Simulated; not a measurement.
## Run report: Ti12WN12F6, single-point calculation (part 2 of 3)

Ti12WN12F6 (slab, 31 atoms in the cell); DFT PBE+D3(BJ), scalar-relativistic, plane waves, PAW, no spin polarisation; cutoff 420 eV, 3×3×1 k-mesh, Gaussian smearing of 0.1 eV. The structure derives from an entry of the Crystallography Open Database. It belongs to a series of runs on one base structure; here: the whole at its places in the relaxed adsorbed structure.

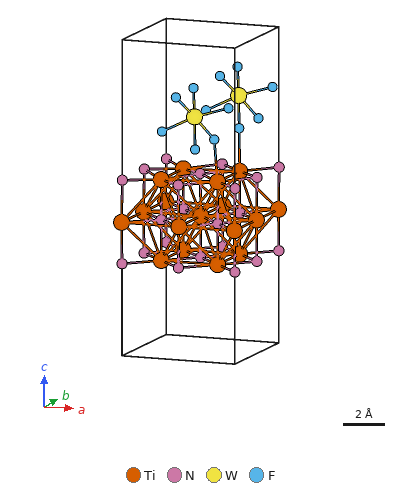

Fig. 1: The structure as given in the input (ball-and-stick view of the cell of the calculation, with the vacuum cut short, seen slightly off an axis; bonded neighbours outside the cell are drawn too).

Log, continued
```
SCF iter   1: F=—  HF=-49887.126303 eV  |F-HF|=—  |Δ(HF+E_count)|=         —  Δρ=3.18e-2  dr2=7.55e1  ethr=1.77e-3  p=-0.388 e·Å  D=-8.01e-2 V/Å  ΔV_dip=1.98 eV  dr2_dipole=2.80e1  V_vac-E_F(+/−)=5.11/3.13 eV  ⟨swp⟩=6.2  Hψ=3435  notcnv=0
efield: sawtooth ramp at fractional position 0.9812 (placed from the atoms, in the widest stretch of the axis that holds none; the zero of the levels goes with the place), width 0.0400; the density the first Hamiltonian is built on has a dipole p = -0.388 e·Å; the dipole correction subtracts the counter field D = -8.01e-2 V/Å, which shifts the + side's vacuum level by +1.98 eV against the − side's; the planar-averaged density in the ramp window peaks in size at 6.5e-6 e/Å³
preconditioner: auto → LDOS  [metal: Δε(μ)=0.018 eV  Ē_g=8.111 eV  σ=0.100 eV  W_gap=0.10  n_scr=148 (ndim 8)  ℏωp=15.1 eV  f_vac=0.600  D(μ)=22.68/eV (n_scr^D=140)  β→1.0]
SCF iter   2: F=—  HF=-49887.488134 eV  |F-HF|=—  |Δ(HF+E_count)|=   3.62e-1  Δρ=2.48e-2  dr2=1.44e1  ethr=1.77e-3  p=-0.734 e·Å  D=-1.52e-1 V/Å  ΔV_dip=3.75 eV  dr2_dipole=6.40e0  V_vac-E_F(+/−)=5.50/1.75 eV  ⟨swp⟩=2.0  Hψ=1634  notcnv=0  defer=101
SCF iter   3: F=—  HF=-49888.749088 eV  |F-HF|=—  |Δ(HF+E_count)|=    1.26e0  Δρ=1.94e-2  dr2=1.49e1  ethr=1.77e-3  p=-1.025 e·Å  D=-2.12e-1 V/Å  ΔV_dip=5.24 eV  dr2_dipole=6.51e0  V_vac-E_F(+/−)=7.29/2.05 eV  ⟨swp⟩=2.6  Hψ=1833  notcnv=0  defer=96
SCF iter   4: F=—  HF=-49888.311331 eV  |F-HF|=—  |Δ(HF+E_count)|=   4.38e-1  Δρ=1.41e-2  dr2=1.22e1  ethr=1.77e-3  p=-0.922 e·Å  D=-1.91e-1 V/Å  ΔV_dip=4.72 eV  dr2_dipole=4.32e0  V_vac-E_F(+/−)=7.11/2.39 eV  ⟨swp⟩=2.0  Hψ=1279  notcnv=0  defer=93
SCF iter   5: F=—  HF=-49887.562142 eV  |F-HF|=—  |Δ(HF+E_count)|=   7.49e-1  Δρ=1.20e-2  dr2=9.86e0  ethr=1.77e-3  p=-0.815 e·Å  D=-1.68e-1 V/Å  ΔV_dip=4.17 eV  dr2_dipole=3.63e0  V_vac-E_F(+/−)=6.64/2.47 eV  ⟨swp⟩=1.2  Hψ=888  notcnv=0  defer=77
SCF iter   6: F=—  HF=-49886.663616 eV  |F-HF|=—  |Δ(HF+E_count)|=   8.99e-1  Δρ=1.02e-2  dr2=7.14e0  ethr=1.77e-3  p=-0.614 e·Å  D=-1.27e-1 V/Å  ΔV_dip=3.14 eV  dr2_dipole=2.49e0  V_vac-E_F(+/−)=5.66/2.52 eV  ⟨swp⟩=4.4  Hψ=1609  notcnv=0  defer=14
SCF iter   7: F=—  HF=-49886.535504 eV  |F-HF|=—  |Δ(HF+E_count)|=   1.28e-1  Δρ=1.63e-2  dr2=1.52e1  ethr=1.77e-3  p=-0.468 e·Å  D=-9.67e-2 V/Å  ΔV_dip=2.39 eV  dr2_dipole=5.90e0  V_vac-E_F(+/−)=5.20/2.81 eV  ⟨swp⟩=2.0  Hψ=724  notcnv=0  defer=15
SCF iter   8: F=—  HF=-49886.564551 eV  |F-HF|=—  |Δ(HF+E_count)|=   2.90e-2  Δρ=1.04e-2  dr2=6.74e0  ethr=1.77e-3  p=-0.597 e·Å  D=-1.23e-1 V/Å  ΔV_dip=3.05 eV  dr2_dipole=2.43e0  V_vac-E_F(+/−)=5.53/2.48 eV  ⟨swp⟩=1.4  Hψ=933  notcnv=0  defer=13
SCF iter   9: F=—  HF=-49886.438320 eV  |F-HF|=—  |Δ(HF+E_count)|=   1.26e-1  Δρ=1.08e-2  dr2=8.10e0  ethr=1.77e-3  p=-0.497 e·Å  D=-1.03e-1 V/Å  ΔV_dip=2.54 eV  dr2_dipole=3.17e0  V_vac-E_F(+/−)=5.21/2.67 eV  ⟨swp⟩=1.8  Hψ=718  notcnv=0  defer=13
SCF iter  10: F=—  HF=-49886.400038 eV  |F-HF|=—  |Δ(HF+E_count)|=   3.83e-2  Δρ=7.39e-3  dr2=3.47e0  ethr=1.77e-3  p=-0.558 e·Å  D=-1.15e-1 V/Å  ΔV_dip=2.86 eV  dr2_dipole=1.24e0  V_vac-E_F(+/−)=5.33/2.48 eV  ⟨swp⟩=1.2  Hψ=933  notcnv=0  defer=13
SCF iter  11: F=—  HF=-49886.595801 eV  |F-HF|=—  |Δ(HF+E_count)|=   1.96e-1  Δρ=1.77e-2  dr2=2.24e1  ethr=1.33e-3  p=-0.478 e·Å  D=-9.89e-2 V/Å  ΔV_dip=2.45 eV  dr2_dipole=8.41e0  V_vac-E_F(+/−)=5.19/2.75 eV  ⟨swp⟩=2.0  Hψ=902  notcnv=0  defer=14  recentre
SCF iter  12: F=—  HF=-49886.450324 eV  |F-HF|=—  |Δ(HF+E_count)|=   1.45e-1  Δρ=1.19e-2  dr2=9.37e0  ethr=1.33e-3  p=-0.501 e·Å  D=-1.04e-1 V/Å  ΔV_dip=2.56 eV  dr2_dipole=3.59e0  V_vac-E_F(+/−)=5.22/2.65 eV  ⟨swp⟩=1.6  Hψ=938  notcnv=0  defer=15
SCF iter  13: F=—  HF=-49886.405577 eV  |F-HF|=—  |Δ(HF+E_count)|=   4.47e-2  Δρ=7.73e-3  dr2=4.03e0  ethr=1.33e-3  p=-0.570 e·Å  D=-1.18e-1 V/Å  ΔV_dip=2.91 eV  dr2_dipole=1.50e0  V_vac-E_F(+/−)=5.36/2.45 eV  ⟨swp⟩=1.8  Hψ=718  notcnv=0  defer=15
SCF iter  14: F=—  HF=-49886.350162 eV  |F-HF|=—  |Δ(HF+E_count)|=   5.54e-2  Δρ=8.67e-4  dr2=4.95e-3  ethr=1.33e-3  p=-0.544 e·Å  D=-1.13e-1 V/Å  ΔV_dip=2.78 eV  dr2_dipole=5.64e-5  V_vac-E_F(+/−)=5.28/2.49 eV  ⟨swp⟩=1.8  Hψ=1003  notcnv=0  defer=15
SCF iter  15: F=—  HF=-49886.345211 eV  |F-HF|=—  |Δ(HF+E_count)|=   4.95e-3  Δρ=6.70e-4  dr2=4.08e-3  ethr=1.90e-6  p=-0.545 e·Å  D=-1.13e-1 V/Å  ΔV_dip=2.79 eV  dr2_dipole=3.37e-4  V_vac-E_F(+/−)=5.28/2.49 eV  ⟨swp⟩=2.0  Hψ=1098  notcnv=0  defer=18
SCF iter  16: F=—  HF=-49886.345179 eV  |F-HF|=—  |Δ(HF+E_count)|=   3.13e-5  Δρ=5.02e-4  dr2=1.03e-2  ethr=1.57e-6  p=-0.543 e·Å  D=-1.12e-1 V/Å  ΔV_dip=2.78 eV  dr2_dipole=3.69e-3  V_vac-E_F(+/−)=5.26/2.48 eV  ⟨swp⟩=1.2  Hψ=714  notcnv=0  defer=18  recentre
SCF iter  17: F=—  HF=-49886.345023 eV  |F-HF|=—  |Δ(HF+E_count)|=   1.56e-4  Δρ=3.19e-4  dr2=6.56e-4  ethr=1.57e-6  p=-0.541 e·Å  D=-1.12e-1 V/Å  ΔV_dip=2.77 eV  dr2_dipole=5.14e-5  V_vac-E_F(+/−)=5.25/2.48 eV  ⟨swp⟩=2.0  Hψ=718  notcnv=0  defer=18
SCF iter  18: F=—  HF=-49886.345065 eV  |F-HF|=—  |Δ(HF+E_count)|=   4.18e-5  Δρ=1.10e-4  dr2=2.07e-4  ethr=2.52e-7  p=-0.540 e·Å  D=-1.12e-1 V/Å  ΔV_dip=2.76 eV  dr2_dipole=5.86e-5  V_vac-E_F(+/−)=5.25/2.48 eV  ⟨swp⟩=2.0  Hψ=1373  notcnv=0  defer=18
SCF iter  19: F=—  HF=-49886.345049 eV  |F-HF|=—  |Δ(HF+E_count)|=   1.59e-5  Δρ=7.27e-5  dr2=1.51e-4  ethr=7.95e-8  p=-0.541 e·Å  D=-1.12e-1 V/Å  ΔV_dip=2.77 eV  dr2_dipole=3.75e-5  V_vac-E_F(+/−)=5.25/2.48 eV  ⟨swp⟩=2.0  Hψ=1004  notcnv=0  defer=18
SCF iter  20: F=—  HF=-49886.345065 eV  |F-HF|=—  |Δ(HF+E_count)|=   1.60e-5  Δρ=2.63e-5  dr2=1.06e-5  ethr=5.81e-8  p=-0.541 e·Å  D=-1.12e-1 V/Å  ΔV_dip=2.77 eV  dr2_dipole=5.41e-7  V_vac-E_F(+/−)=5.26/2.49 eV  ⟨swp⟩=1.0  Hψ=713  notcnv=0  defer=18
SCF iter  21: F=—  HF=-49886.344737 eV  |F-HF|=—  |Δ(HF+E_count)|=   3.28e-4  Δρ=2.56e-5  dr2=1.91e-5  ethr=4.09e-9  p=-0.541 e·Å  D=-1.12e-1 V/Å  ΔV_dip=2.77 eV  dr2_dipole=4.72e-6  V_vac-E_F(+/−)=5.26/2.49 eV  ⟨swp⟩=3.0  Hψ=1712  notcnv=0  defer=19
SCF iter  22: F=—  HF=-49886.344738 eV  |F-HF|=—  |Δ(HF+E_count)|=   7.94e-7  Δρ=1.54e-5  dr2=2.27e-6  ethr=4.09e-9  p=-0.541 e·Å  D=-1.12e-1 V/Å  ΔV_dip=2.77 eV  dr2_dipole=1.48e-9  V_vac-E_F(+/−)=5.26/2.49 eV  ⟨swp⟩=1.2  Hψ=714  notcnv=0  defer=19
SCF iter  23: F=—  HF=-49886.344742 eV  |F-HF|=—  |Δ(HF+E_count)|=   4.49e-6  Δρ=9.99e-6  dr2=1.11e-6  ethr=8.73e-10  p=-0.541 e·Å  D=-1.12e-1 V/Å  ΔV_dip=2.77 eV  dr2_dipole=1.24e-9  V_vac-E_F(+/−)=5.26/2.49 eV  ⟨swp⟩=2.0  Hψ=1021  notcnv=0  defer=19
SCF iter  24: F=—  HF=-49886.344743 eV  |F-HF|=—  |Δ(HF+E_count)|=   5.12e-7  Δρ=7.40e-6  dr2=5.21e-7  ethr=4.26e-10  p=-0.541 e·Å  D=-1.12e-1 V/Å  ΔV_dip=2.77 eV  dr2_dipole=2.71e-9  V_vac-E_F(+/−)=5.26/2.49 eV  ⟨swp⟩=2.0  Hψ=1040  notcnv=0  defer=19
SCF iter  25: F=—  HF=-49886.344743 eV  |F-HF|=—  |Δ(HF+E_count)|=   6.80e-7  Δρ=4.52e-6  dr2=2.00e-7  ethr=2.00e-10  p=-0.541 e·Å  D=-1.12e-1 V/Å  ΔV_dip=2.77 eV  dr2_dipole=2.11e-8  V_vac-E_F(+/−)=5.26/2.49 eV  ⟨swp⟩=2.0  Hψ=1048  notcnv=0  defer=19
SCF iter  26: F=-49886.344744 eV  HF=-49886.344744 eV  |F-HF|=4.18e-7  |Δ(HF+E_count)|=   2.48e-7  Δρ=2.72e-6  dr2=7.58e-8  ethr=3.85e-11  p=-0.541 e·Å  D=-1.12e-1 V/Å  ΔV_dip=2.77 eV  dr2_dipole=7.35e-9  V_vac-E_F(+/−)=5.26/2.49 eV  ⟨swp⟩=17.4  Hψ=3787  notcnv=0
SCF 1 converged in 26 iterations: F = -49886.344744 eV  dr2 = 7.58e-8
  greatest PAW one-centre occupation: 1.000 electrons in one spin orbital (limit 2), on the W atom at site 24 (counted from 0), in its partial waves of l = 0
SCF converged after 26 iterations
Free energy (F): -49886.344744 eV
Harris-Foulkes:  -49886.344744 eV  (|F-HF|=4.18e-7)
Internal energy: -49886.224477 eV  (E = F + TS)
E sigma→0 (E₀):  -49886.284610 eV
Entropy (-TS):   -0.120267 eV (-3.880 meV/atom)
Fermi energy:    2.636077 eV
Dipole field:    D = -0.111939 V/Å  (p = -0.541587 e·Å, saw-weighted, corrected)
Work function:   Φ+ = 5.2572 eV   Φ− = 2.4868 eV
Levels:          The Fermi level and band energies are counted from a zero that moves with the ramp; work functions are not
--- Per-component energies (eV) ---
  E_band       = -4851.379837
  E_kinetic    = 6540.003282
  E_local      = -295366.664811  (includes V_loc(G=0)·N_el)
  E_nonlocal   = 1056.661997
  E_hartree    = 144492.816066
  E_xc         = -2649.712273
  E_vxc        = -3250.811975  (∫ρ·V_xc dr)
  E_paw        = -23851.606831  (= ΣΔE_a)
  E_vpaw       = -2782.464088  (= ΣTr[D̂ρ^β])
  E_aug_tail   = 0.014410  (compensation charges beyond the density's cutoff)
  E_efield     = 0.030312  (sawtooth field / dipole correction)
  E_vefield    = -33.819782  (∫n·V_field dr)
  E_ewald      = 119900.759924
  E_disp       = -8.526552  (pairwise vdW)
  E_smearing   = -0.120267  (= −TS)
  E_closure    = -0.000000  (closes the sum)
  Σ components = -49886.344744   (vs F -49886.344744, Δ=0.00e0)
--- Forces (eV/Å), atoms counted from 1 ---
  atom   1  Ti    -0.00149157    -0.00491813     1.68733064
  atom   2  Ti    -0.00249387     0.00392398     1.69066860
  atom   3  Ti     0.00336582    -0.00117703     1.60439737
  atom   4  Ti     0.00633573    -0.00351870     1.59643920
  atom   5  N     -0.03664116    -0.00268421    -1.62549745
  atom   6  N     -0.04634367     0.00342678    -1.71216502
  atom   7  N      0.02483346    -0.00340891    -1.61383583
  atom   8  N      0.03938884     0.00296436    -1.63075019
  atom   9  Ti    -0.00343371    -0.00359444     0.00248676
  atom  10  Ti    -0.00258209     0.00504851     0.00102957
  atom  11  Ti     0.00374749    -0.00304632    -0.00177546
  atom  12  Ti     0.00265031     0.00242316     0.00036968
  atom  13  N     -0.00029279     0.00051879     0.00592001
  atom  14  N     -0.00142581    -0.00101666     0.00139404
  atom  15  N     -0.00004868     0.00027823     0.00062566
  atom  16  N      0.00085490    -0.00003327    -0.00239293
  atom  17  Ti     0.00557641     0.00953262    -0.00861998
  atom  18  Ti     0.01163521    -0.00109318    -0.01705722
  atom  19  Ti    -0.00811488    -0.00397421    -0.00485116
  atom  20  Ti     0.00243638    -0.00298825     0.00058729
  atom  21  N      0.00647626    -0.00286832    -0.00674498
  atom  22  N     -0.00341453     0.00302204     0.00208235
  atom  23  N      0.00393230     0.00037152    -0.00020103
  atom  24  N      0.00623441     0.00185429     0.01279640
  atom  25  W      0.03748729    -0.03025134    -0.01613624
  atom  26  F     -0.00194418    -0.00019171     0.00876921
  atom  27  F      0.00151713     0.01297391     0.00976346
  atom  28  F     -0.03033364     0.00079497     0.00144870
  atom  29  F      0.00000143     0.00767058     0.02125036
  atom  30  F      0.00704009     0.03426150    -0.03094963
  atom  31  F     -0.02497512    -0.02430642     0.02354544
  max |Σ_I F_I| component: 7.24e-5 eV/Å
--- Band table (eV; the first three rows and the last of 5) ---
  k-point 0: bands = ["-75.0635", "-55.3271", "-55.3047", "-55.2872", "-55.2701", "-55.2663", "-55.2344", "-55.2115", "-55.1730", "-54.9756", "-54.9488", "-54.9479", "-54.9111", "-39.5804", "-39.2869", "-39.2401", "-31.8904", "-31.8895", "-31.8388", "-31.8365", "-31.8164", "-31.7392", "-31.7376", "-31.7373", "-31.7324", "-31.7278", "-31.7016", "-31.6663", "-31.6625", "-31.6450", "-31.6364", "-31.6249", "-31.4166", "-31.4125", "-31.3960", "-31.3899", "-31.3730", "-31.3692", "-31.3664", "-31.3529",
      "-31.3380", "-31.3327", "-31.2804", "-31.2765", "-31.2406", "-31.2100", "-31.1661", "-31.1653", "-31.1366", "-31.1334", "-31.1230", "-31.1196", "-23.0954", "-22.8633", "-22.7778", "-22.1898", "-22.1746", "-22.1247", "-14.2784", "-13.2914", "-13.0641", "-12.8287", "-12.6572", "-12.6539", "-12.5385", "-12.1098", "-11.9213", "-11.9120", "-11.4621", "-11.4494", "-6.3463", "-6.1989", "-5.8897", "-5.5101", "-5.3789", "-5.3182", "-5.1337", "-5.1116", "-4.8691", "-4.8529",
      "-4.3170", "-4.2566", "-4.0873", "-3.9968", "-3.9745", "-3.8122", "-3.5964", "-3.5765", "-3.4940", "-3.3792", "-3.3140", "-3.2772", "-3.2646", "-3.2465", "-3.1287", "-3.1159", "-2.9986", "-2.8774", "-2.8284", "-2.8263", "-2.7642", "-2.5303", "-2.5300", "-2.2905", "-2.2818", "-2.2747", "-2.2606", "-2.2498", "-2.2370", "-2.2106", "-2.2008", "-1.7087", "-1.6550", "-1.2032", "-1.0493", "-1.0181", "-0.9014", "-0.8975", "-0.7743", "-0.2727",
      "-0.0033", "-0.0019", "0.2004", "0.6325", "0.6400", "0.7315", "0.7386", "0.7450", "1.7256", "2.5817", "2.6704", "2.7204", "2.7298", "2.7581", "2.7917", "3.0243", "3.0425", "3.3524", "3.5148", "3.5209", "3.6164", "3.6221", "3.7886", "3.8674", "4.0854", "4.1208", "4.1241", "4.1256", "4.1364", "4.1474", "4.1773", "4.2568", "4.2688", "4.3056", "4.3224", "4.4380", "4.6425", "4.6483", "4.7878", "4.7881",
      "4.8126"]
  k-point 1: bands = ["-75.0635", "-55.3171", "-55.2971", "-55.2958", "-55.2754", "-55.2612", "-55.2433", "-55.2026", "-55.1821", "-54.9697", "-54.9542", "-54.9397", "-54.9197", "-39.5804", "-39.2869", "-39.2402", "-31.8515", "-31.8390", "-31.7990", "-31.7959", "-31.7791", "-31.7594", "-31.7548", "-31.7342", "-31.7161", "-31.6865", "-31.6825", "-31.6637", "-31.6577", "-31.6423", "-31.6051", "-31.5510", "-31.5161", "-31.4754", "-31.4482", "-31.3938", "-31.3930", "-31.3639", "-31.3576", "-31.3471",
      "-31.3388", "-31.3346", "-31.3239", "-31.2980", "-31.2175", "-31.2144", "-31.2024", "-31.1799", "-31.1718", "-31.1596", "-31.1300", "-31.1214", "-23.0896", "-22.8541", "-22.7920", "-22.1850", "-22.1739", "-22.1314", "-13.9397", "-13.1579", "-13.1320", "-12.8198", "-12.7826", "-12.5375", "-12.3870", "-12.1989", "-12.0761", "-11.9517", "-11.8634", "-11.6246", "-6.3201", "-6.2747", "-5.8365", "-5.4703", "-5.3341", "-5.2318", "-4.7283", "-4.4718", "-4.4574", "-4.3918",
      "-4.1676", "-4.1317", "-3.9895", "-3.8228", "-3.7955", "-3.7076", "-3.6331", "-3.6228", "-3.5440", "-3.5047", "-3.4545", "-3.4448", "-3.2355", "-3.1946", "-3.0991", "-2.9799", "-2.8942", "-2.8723", "-2.8125", "-2.7783", "-2.7070", "-2.6930", "-2.5611", "-2.4411", "-2.2949", "-2.1585", "-2.1113", "-2.0887", "-2.0796", "-1.9562", "-1.8964", "-1.7633", "-1.7464", "-1.6543", "-1.6264", "-1.5710", "-1.4063", "-1.3934", "-1.2639", "-1.0828",
      "-0.9143", "-0.9016", "-0.6807", "-0.4982", "1.1747", "1.3431", "1.7993", "1.9905", "2.3537", "2.5558", "2.6983", "2.7360", "2.7524", "2.7685", "2.8161", "3.0342", "3.0656", "3.1222", "3.1460", "3.2052", "3.2439", "3.4332", "3.5649", "3.6480", "3.6933", "3.8976", "4.0473", "4.1258", "4.1562", "4.1678", "4.2117", "4.2989", "4.5026", "4.5091", "4.5341", "4.6954", "4.7829", "4.8375", "4.8503", "4.8690",
      "4.9536"]
```

Run time: the PBE+D3(BJ) single point behind this (31 atoms in its input) needed 21 s on 8 threads of AMD EPYC 7R43 (Zen 3), with a peak memory of 3.2 GiB. Launch command: `dft run input.yaml --threads 8 --pin off --max-ram 20480MiB --backend cpu --events-out ev --progress --plain --runs-dir out`. The host was shared, and the program was a development build.
